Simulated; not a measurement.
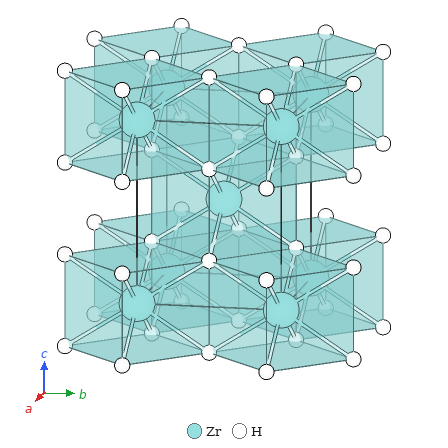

System: ZrH₂, space group I4/mmm (No. 139). The picture shows the conventional cell.

Input of the run:
```
crystal:
  lattice:
    - [-1.7561322911, 1.7561322911, 2.2451117586]
    - [1.7561322911, -1.7561322911, 2.2451117586]
    - [1.7561322911, 1.7561322911, -2.2451117586]
  atoms:
    - { symbol: Zr, position: [0.0, 0.0, 0.0] }
    - { symbol: H, position: [0.75, 0.25, 0.5] }
    - { symbol: H, position: [0.25, 0.75, 0.5] }
basis:
  ecutwfc: 420
kpoints:
  mp_grid: { grid: [20, 20, 20] }
hamiltonian:
  xc: pbe
scf:
  occupations: { method: fermi_dirac, width: 0.15 }
output:
  eigenvalues: true
phonons:
  method: dfpt
  eigenvectors: true
```

Run as:
```bash
dft run input.yaml --threads 1 --pin off --max-ram 2560MiB --backend cpu --events-out ev --progress --plain --runs-dir out
```

How it was computed, with an electronic-structure code: harmonic phonon frequencies at the zone centre with atoms at rest in the given cell, without the long-range term of polar modes, the three translations left out, imaginary frequencies are negative; plane waves with PAW datasets, Γ-centred k mesh. Level: PBE, no spin polarisation.

wave cutoff 420 eV; k mesh 20×20×20; occupations Fermi–Dirac; smearing width 0.15 eV; pressure 0 GPa; phonon method linear response.

Describe the result: the zone-centre optical phonon frequencies (the three acoustic modes are left out).

No frequency is imaginary, so the structure is stable to these displacements (zone-boundary modes weren't tested here). The highest mode lies at 1264.6 cm⁻¹. The optical modes lie at 1020.3 (×2), 1067.2, 1182.8 (×2), 1264.6 cm⁻¹.

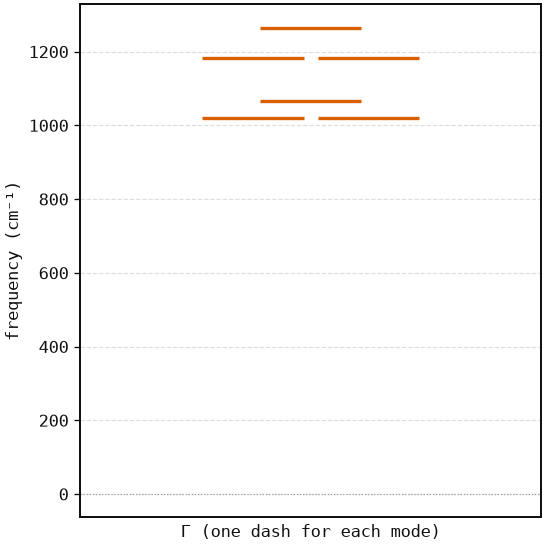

Keep in mind: metal sensitive to the k mesh.

Timing: a run of the PBE phonon calculation behind this took 1.9 min (wall time) on one thread of Intel Xeon Platinum 8259CL (Skylake/Cascade Lake), with a peak memory of 1.1 GiB. The host was shared, and the program was a development build.
